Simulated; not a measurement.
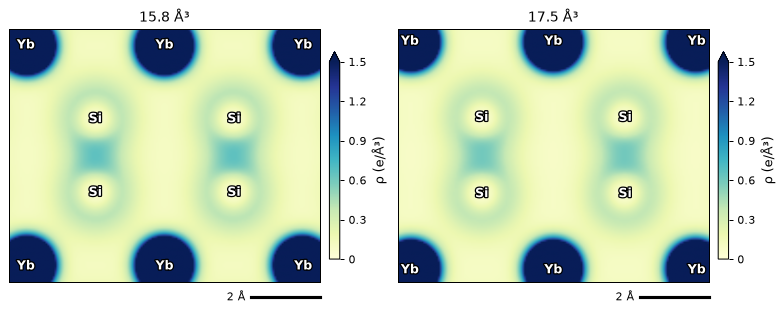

YbSi₂. The valence electron density of cells scaled evenly to different volumes (given per atom above each panel), on the (110) plane of each (indices in the axes of the cell below), at one length scale and on one colour scale.

No Hubbard U on the f states and no spin–orbit coupling; the program warned that a starting moment wasn't kept; spin-polarised, but the moments vanished.

Method: Kohn-Sham DFT of a periodic cell, PBEsol, built-in PAW.

Core electrons are frozen (PAW), and the valence fields are smoothed inside the atomic spheres.

The largest cell:

```xyz
3
Lattice="3.8206 0.0000 0.0000 -1.9103 3.3088 0.0000 0.0000 0.0000 4.1519" Properties=species:S:1:pos:R:3 pbc="T T T"
Yb    0.0000    0.0000    0.0000
Si    1.9103    1.1029    2.0760
Si    0.0000    2.2058    2.0760
```

| volume (Å³/atom) | Si–Si contact in the plane (Å) | ρ at its midpoint (e/Å³) | pressure (GPa) | 
| --- | --- | --- | --- |
| 15.81 | 2.133 | 0.661 | 20.9 | 
| 16.15 | 2.148 | ? | ? | 
| 17.50 | 2.206 | 0.600 | 6.3 | 

Q: What values belong in the row with question marks?

A: Over the known rows ln ρ falls by 1.33 per Å of Si–Si distance (the line through the two), which gives 0.648 e/Å³ at 2.148 Å; the calculation gives 0.648 e/Å³. For the pressure, a straight line in volume between the neighbouring rows gives 18.0 GPa; the calculation gives 17.3, lower because pressure rises ever faster on compression.

Run times: 3 timed runs behind this (PBEsol single point; inputs of 3 atoms) took 6.6 to 7.3 s of wall time each, on one thread of Intel Xeon at 2.3 GHz. Launch command: `dft run input.yaml --threads 1 --pin off --max-ram 3584MiB --backend cpu --events-out ev --progress --plain --runs-dir out`. The hosts were shared, so the times are rough. The program was a development build.
